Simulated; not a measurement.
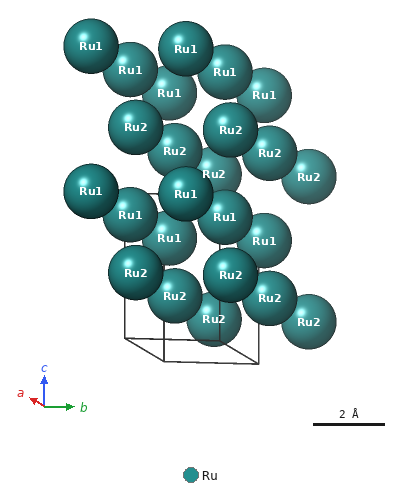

The structure as given in the input (spheres-only view of the cell of the calculation, repeated 3 × 2 × 2, seen at an oblique angle; atoms are numbered from 1 in the order of the input).

# Mending a band-structure run on Ru

System: Ru (2 atoms in the cell).
Method of the first run: Kohn-Sham DFT of a periodic cell, r2SCANh, built-in PAW.

The structure derives from an entry of the Crystallography Open Database. The run did not end well. Text and figures count atoms from 1; the logs count them from 0 in places.

### The input, the first run
```yaml
crystal:
  lattice:
    - [2.7058, 0.0, 0.0]
    - [-1.3529, 2.3432915376, 0.0]
    - [0.0, 0.0, 4.2819]
  atoms:
    - { symbol: Ru, position: [0.6666666667, 0.3333333333, 0.75] }
    - { symbol: Ru, position: [0.3333333333, 0.6666666667, 0.25] }
hamiltonian:
  xc: r2scanh
  pseudopotentials: { kind: paw }
kpoints:
  mp_grid: { grid: [6, 6, 4] }
  band_path:
    path:
      - [[0.0, 0.0, 0.0], [0.5, 0.0, 0.0], [0.3333333333, 0.3333333333, 0.0], [0.0, 0.0, 0.0], [0.0, 0.0, 0.5], [0.5, 0.0, 0.5], [0.3333333333, 0.3333333333, 0.5], [0.0, 0.0, 0.5]]
      - [[0.5, 0.0, 0.5], [0.5, 0.0, 0.0]]
      - [[0.3333333333, 0.3333333333, 0.0], [0.3333333333, 0.3333333333, 0.5]]
    npoints: 4
scf:
  occupations: { method: fermi_dirac, width: 0.05 }
  n_extra_bands: 6
output:
  forces: true
  stress: true
  eigenvalues: true
  fatbands: false
```

Command:
```bash
dft run input.yaml --threads 2 --pin off --max-ram 5632MiB --backend cpu --events-out ev --progress --plain --runs-dir out
```

Hardware: 2 threads of Intel Xeon @ 2.50GHz (Skylake/Cascade Lake), 189 GiB of memory available, shared host.

### Output, shortened to warnings, some set-up lines, iterations and results (the first run)
```
Warning: output.stress: scf.convergence.dr2_threshold = 1e-7 eV (the SCF's general default) is looser than the 2e-10 eV advised for a printed stress (1e-10 eV for each atom of the cell: 2). What an SCF threshold leaves in a stress goes as its square root, and in the free energy as the threshold itself, and one threshold admits the most on a small cell: of the crystals measured, under no hybrid …
Warning: output.stress: scf.exx.energy_threshold = 1e-6 eV is looser than the 2e-8 eV advised for a stress under a hybrid functional (1e-8 eV for each atom of the cell: 2). Every SCF of the exchange loop can meet its threshold on dr2 while the loop round them stops early: no threshold on dr2 bounds what that leaves in the stress. Set scf.exx.energy_threshold to 2e-8 eV or tighter. The threshold …
Error: the pass "band path" is not served: it follows an SCF under a hybrid functional, so it would have to apply that functional's exchange operator directly, as a sum over orbital pairs, which on k-points of its own, be they those of the SCF's mesh, such a pass takes under an unscreened kernel only where the SCF fills whole bands under a gap, and this one does not: choose a screened hybrid …
Basis set: ecut = 500 eV, 687 PW (Γ), exchange–correlation on 80×80×128 points (64 copies of the dense FFT grid, shifted against one another)
Symmetry: 24 space group operations
k-points: 21 of 144
Initial density: superposition of atomic densities (neutral atoms: chi_scale 0, normalization atom), corrected by the library's trained network
[...]
SCF iter   1: F=—  HF=-11781.320967 eV  |F-HF|=—  |Δ(HF+E_count)|=         —  Δρ=1.15e-2  dr2=1.09e-2  dr2_τ=1.46e-2  ethr=1.77e-3  ⟨swp⟩=6.9  Hψ=1805  notcnv=0
SCF iter   2: F=—  HF=-11781.342851 eV  |F-HF|=—  |Δ(HF+E_count)|=   2.19e-2  Δρ=6.50e-3  dr2=2.86e-3  dr2_τ=1.88e-4  ethr=3.40e-5  ⟨swp⟩=3.0  Hψ=1115  notcnv=0
SCF iter   3: F=—  HF=-11781.345884 eV  |F-HF|=—  |Δ(HF+E_count)|=   3.03e-3  Δρ=1.06e-3  dr2=1.89e-4  dr2_τ=3.13e-5  ethr=6.13e-7  ⟨swp⟩=2.0  Hψ=1871  notcnv=0
SCF iter   4: F=—  HF=-11781.345992 eV  |F-HF|=—  |Δ(HF+E_count)|=   1.08e-4  Δρ=2.86e-4  dr2=1.02e-5  dr2_τ=1.80e-6  ethr=5.89e-7  ⟨swp⟩=3.0  Hψ=1026  notcnv=0
SCF iter   5: F=—  HF=-11781.346022 eV  |F-HF|=—  |Δ(HF+E_count)|=   3.04e-5  Δρ=7.78e-5  dr2=5.27e-7  dr2_τ=2.71e-7  ethr=3.20e-8  ⟨swp⟩=3.0  Hψ=1122  notcnv=0
[... 70 lines ...]
SCF iter   6: F=—  HF=-11779.883362 eV  |F-HF|=—  |Δ(HF+E_count)|=   4.23e-8  Δρ=1.80e-5  dr2=2.96e-8  dr2_τ=2.74e-9  ethr=8.24e-12  ⟨swp⟩=3.0  Hψ=1081  notcnv=0  defer=1
SCF iter   7: F=—  HF=-11779.883362 eV  |F-HF|=—  |Δ(HF+E_count)|=   9.28e-9  Δρ=3.33e-7  dr2=1.46e-10  dr2_τ=3.70e-12  ethr=8.24e-12  ⟨swp⟩=3.0  Hψ=1168  notcnv=0
SCF iter   8: F=—  HF=-11779.883362 eV  |F-HF|=—  |Δ(HF+E_count)|=  6.29e-10  Δρ=3.50e-7  dr2=2.12e-11  dr2_τ=1.44e-12  ethr=1.00e-12  ⟨swp⟩=2.2  Hψ=818  notcnv=0
SCF iter   9: F=-11779.883362 eV  HF=-11779.883362 eV  |F-HF|=5.46e-12  |Δ(HF+E_count)|=  1.46e-11  Δρ=1.55e-7  dr2=9.05e-12  dr2_τ=5.88e-13  ethr=1.00e-12  ⟨swp⟩=2.0  Hψ=810 …
SCF 8 converged in 9 iterations: F = -11779.883362 eV  dr2 = 9.05e-12
  Residual-converged pass: ⟨swp⟩=4.0  Hψ=1329  notcnv=0  max |occ|·‖R‖ = 8.5e-9 eV (tolerance 1.0e-8 eV)  dr2=9.16e-12  dr2_τ=6.30e-13  dr2_onsite=1.69e-13  max |Δocc| = 1.9e-13
hybrid outer 2: dexx = +1.708e-5 eV, tail = 1.68e-8 eV, Δε = 1.05e-2 eV (about 4.43e-4 eV left of the loop's levels)
exact exchange: an outer loop of this run ended on a state whose frontier levels can be filled otherwise, and a further loop was made from that state with electrons moved between them. It converged no lower than the two loops' stops tell apart, in 21 SCF iterations, so its state is not used
hybrid SCF converged: 3 outer / 34 inner (+8 warm-up), last move |dexx| = 1.31e-10 eV, tail = 6.95e-10 eV
Stability not checked: this state was not tested for a lower state beside it, because the functional holds exact exchange (a hybrid, or Hartree-Fock), whose exchange loop this test does not read (fock_operator; see scf.lower_state_search)
Free energy (F): -11779.883362 eV
Frozen-core exchange: fock
Harris-Foulkes:  -11779.883362 eV  (|F-HF|=1.09e-11)
Internal energy: -11779.870075 eV  (E = F + TS)
E sigma→0 (E₀):  -11779.876719 eV
Entropy (-TS):   -0.013287 eV (-6.643 meV/atom)
Fermi energy:    23.525222 eV
--- Per-component energies (eV) ---
  E_band       = -168.490227
  E_kinetic    = 1027.793713
  E_local      = -2508.127510  (includes V_loc(G=0)·N_el)
  E_nonlocal   = 683.469300
  E_hartree    = 804.366305
  E_xc         = -335.386449
  E_vxc        = -483.218304  (∫ρ·V_xc dr)
  E_exx        = -48.836742  (= α·E_x^exact, valence–valence)
  E_paw        = -6939.771738  (= ΣΔE_a)
  E_vpaw       = -432.418216  (= ΣTr[D̂ρ^β])
  E_aug_tail   = 0.000201  (compensation charges beyond the density's cutoff)
  E_vtau       = 32.951476  (kinetic-family band-sum trace: ∫τ·v_τ [+ j·A + Jᵃ·Aᵃ] dr)
  E_ewald      = -4462.455271
  E_core_change = -0.921885  (= ΣΔE_core)
  E_smearing   = -0.013287  (= −TS)
  E_closure    = -0.000000  (closes the sum)
  Σ components = -11779.883362   (vs F -11779.883362, Δ=0.00e0)
--- Forces (eV/Å), atoms counted from 1 ---
  atom   1  Ru    -0.00000000     0.00000000    -0.00000000
  atom   2  Ru    -0.00000000    -0.00000000     0.00000000
  max |Σ_I F_I| component: 2.78e-17 eV/Å
--- Stress (GPa, compression-positive) ---
       -4.134406       0.000000      -0.000000
        0.000000      -4.134406      -0.000000
       -0.000000      -0.000000      -9.583524
  P = ⅓ Tr σ = -5.9508 GPa (-59.508 kbar)
[...]
```

Q: What went wrong, and how is the input to be mended?

A: The run ended with an error: “the pass "band path" is not served: it follows an SCF under a hybrid functional, so it would have to apply that functional's exchange operator directly, as a sum over orbital pairs, which on k-points of its own, be they those of the SCF's mesh, such a pass takes under an unscreened kernel only where the SCF fills …” The program warns: an analysis step after the SCF failed; the exchange loop's threshold is looser than advised for the stress; the SCF threshold is looser than advised for the printed stress.

A run of the same system that converges differs from this input as follows (lines with − go, lines with + come):
```diff
-  mp_grid: { grid: [6, 6, 4] }
-  band_path:
-    path:
-      - [[0.0, 0.0, 0.0], [0.5, 0.0, 0.0], [0.3333333333, 0.3333333333, 0.0], [0.0, 0.0, 0.0], [0.0, 0.0, 0.5], [0.5, 0.0, 0.5], [0.3333333333, 0.3333333333, 0.5], [0.0, 0.0, 0.5]]
-      - [[0.5, 0.0, 0.5], [0.5, 0.0, 0.0]]
-      - [[0.3333333333, 0.3333333333, 0.0], [0.3333333333, 0.3333333333, 0.5]]
-    npoints: 4
+  mp_grid: { grid: [6, 6, 3] }
-  n_extra_bands: 6
-  fatbands: false
```

### Output, shortened to warnings, some set-up lines, iterations and results (the second run)
```
Warning: output.stress: scf.convergence.dr2_threshold = 1e-7 eV (the SCF's general default) is looser than the 2e-10 eV advised for a printed stress (1e-10 eV for each atom of the cell: 2). What an SCF threshold leaves in a stress goes as its square root, and in the free energy as the threshold itself, and one threshold admits the most on a small cell: of the crystals measured, under no hybrid …
Warning: output.stress: scf.exx.energy_threshold = 1e-6 eV is looser than the 2e-8 eV advised for a stress under a hybrid functional (1e-8 eV for each atom of the cell: 2). Every SCF of the exchange loop can meet its threshold on dr2 while the loop round them stops early: no threshold on dr2 bounds what that leaves in the stress. Set scf.exx.energy_threshold to 2e-8 eV or tighter. The threshold …
Basis set: ecut = 500 eV, 687 PW (Γ), exchange–correlation on 80×80×128 points (64 copies of the dense FFT grid, shifted against one another)
Symmetry: 24 space group operations
k-points: 14 of 108
Initial density: superposition of atomic densities (neutral atoms: chi_scale 0, normalization atom), corrected by the library's trained network
[...]
SCF iter   1: F=—  HF=-11781.312311 eV  |F-HF|=—  |Δ(HF+E_count)|=         —  Δρ=1.35e-2  dr2=1.49e-2  dr2_τ=1.59e-2  ethr=1.77e-3  ⟨swp⟩=5.8  Hψ=1043  notcnv=0
SCF iter   2: F=—  HF=-11781.334520 eV  |F-HF|=—  |Δ(HF+E_count)|=   2.22e-2  Δρ=6.45e-3  dr2=2.48e-3  dr2_τ=3.25e-4  ethr=4.65e-5  ⟨swp⟩=3.1  Hψ=744  notcnv=0
SCF iter   3: F=—  HF=-11781.336765 eV  |F-HF|=—  |Δ(HF+E_count)|=   2.24e-3  Δρ=2.80e-3  dr2=4.39e-4  dr2_τ=6.58e-5  ethr=7.76e-6  ⟨swp⟩=3.0  Hψ=561  notcnv=0
SCF iter   4: F=—  HF=-11781.337414 eV  |F-HF|=—  |Δ(HF+E_count)|=   6.49e-4  Δρ=2.12e-4  dr2=3.90e-6  dr2_τ=1.13e-6  ethr=1.07e-8  ⟨swp⟩=3.1  Hψ=1344  notcnv=0
SCF iter   5: F=—  HF=-11781.337420 eV  |F-HF|=—  |Δ(HF+E_count)|=   6.12e-6  Δρ=5.95e-5  dr2=3.38e-7  dr2_τ=2.84e-8  ethr=1.07e-8  ⟨swp⟩=3.0  Hψ=614  notcnv=0
[... 7 lines ...]
SCF iter   5: F=-11779.893611 eV  HF=-11779.893611 eV  |F-HF|=2.23e-8  |Δ(HF+E_count)|=   9.12e-8  Δρ=3.67e-5  dr2=1.12e-7  dr2_τ=3.12e-8  ethr=1.42e-8  ⟨swp⟩=3.0  Hψ=626  …
SCF 2 stopped early in 5 iterations: F = -11779.893611 eV  dr2 = 1.12e-7
SCF iter   1: F=—  HF=-11779.893631 eV  |F-HF|=—  |Δ(HF+E_count)|=         —  Δρ=2.39e-5  dr2=3.91e-8  dr2_τ=5.44e-8  ethr=1.59e-8  ⟨swp⟩=3.9  Hψ=741  notcnv=0
SCF iter   2: F=-11779.893631 eV  HF=-11779.893631 eV  |F-HF|=1.29e-10  |Δ(HF+E_count)|=   8.12e-9  Δρ=1.14e-5  dr2=7.05e-9  dr2_τ=3.08e-9  ethr=1.18e-10  ⟨swp⟩=3.1  Hψ=610  …
SCF 3 converged in 2 iterations: F = -11779.893631 eV  dr2 = 7.05e-9
  Residual-converged pass: ⟨swp⟩=3.1  Hψ=661  notcnv=0  max |occ|·‖R‖ = 2.4e-6 eV (tolerance 2.4e-6 eV)  dr2=7.09e-9  dr2_τ=3.13e-9  dr2_onsite=1.21e-9  max |Δocc| = 3.2e-12
hybrid outer 2: dexx = +1.202e-8 eV, tail = 2.28e-8 eV, Δε = 5.45e-4 eV (about 9.14e-5 eV left of the loop's levels)
hybrid SCF converged: 2 outer / 7 inner (+7 warm-up), last move |dexx| = 1.20e-8 eV, tail = 2.28e-8 eV
Stability not checked: this state was not tested for a lower state beside it, because the functional holds exact exchange (a hybrid, or Hartree-Fock), whose exchange loop this test does not read (fock_operator; see scf.lower_state_search)
Free energy (F): -11779.893631 eV
Frozen-core exchange: fock
Harris-Foulkes:  -11779.893631 eV  (|F-HF|=1.29e-10)
Internal energy: -11779.890585 eV  (E = F + TS)
E sigma→0 (E₀):  -11779.892108 eV
Entropy (-TS):   -0.003046 eV (-1.523 meV/atom)
Fermi energy:    23.262954 eV
--- Per-component energies (eV) ---
  E_band       = -168.896448
  E_kinetic    = 1027.568300
  E_local      = -2507.406538  (includes V_loc(G=0)·N_el)
  E_nonlocal   = 683.306969
  E_hartree    = 803.929562
  E_xc         = -335.372446
  E_vxc        = -483.187384  (∫ρ·V_xc dr)
  E_exx        = -48.845519  (= α·E_x^exact, valence–valence)
  E_paw        = -6939.693958  (= ΣΔE_a)
  E_vpaw       = -432.287818  (= ΣTr[D̂ρ^β])
  E_aug_tail   = 0.000201  (compensation charges beyond the density's cutoff)
  E_vtau       = 32.942068  (kinetic-family band-sum trace: ∫τ·v_τ [+ j·A + Jᵃ·Aᵃ] dr)
  E_ewald      = -4462.455271
  E_core_change = -0.921885  (= ΣΔE_core)
  E_smearing   = -0.003046  (= −TS)
  E_closure    = 0.000000  (closes the sum)
  Σ components = -11779.893631   (vs F -11779.893631, Δ=-1.82e-12)
--- Forces (eV/Å), atoms counted from 1 ---
  atom   1  Ru     0.00000000     0.00000000    -0.00000000
  atom   2  Ru     0.00000000    -0.00000000     0.00000000
  max |Σ_I F_I| component: 0.00e0 eV/Å
--- Stress (GPa, compression-positive) ---
       -3.270714      -0.000000      -0.000000
       -0.000000      -3.270714      -0.000000
       -0.000000      -0.000000     -11.523086
  P = ⅓ Tr σ = -6.0215 GPa (-60.215 kbar)
```

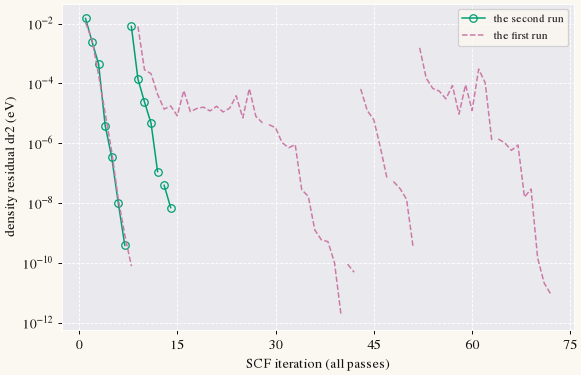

Convergence of the two runs: density residual dr2 against the SCF iteration. A break in a curve parts two SCF passes. The second run takes 14 iterations in all, and the first run stops after 72.

### The two runs side by side

```csv
quantity,the first run,the second run
outcome,error,converged
free energy per atom (eV),–,−5889.9468
gap on the mesh (eV),–,0.00
pressure (GPa),–,−6.02
volume per atom (Å³),–,13.57
largest force (eV/Å),–,0.000
SCF iterations,–,14
irreducible k-points,–,14
plane waves at Γ,–,687
wall time (shared host),1.8 min,24 s
```

Notes on the second run: Warnings of the run: the exchange loop's threshold is looser than advised for the stress; the SCF threshold is looser than advised for the printed stress. The k-point mesh may be coarse for a cell of this size, so the results may not be converged.
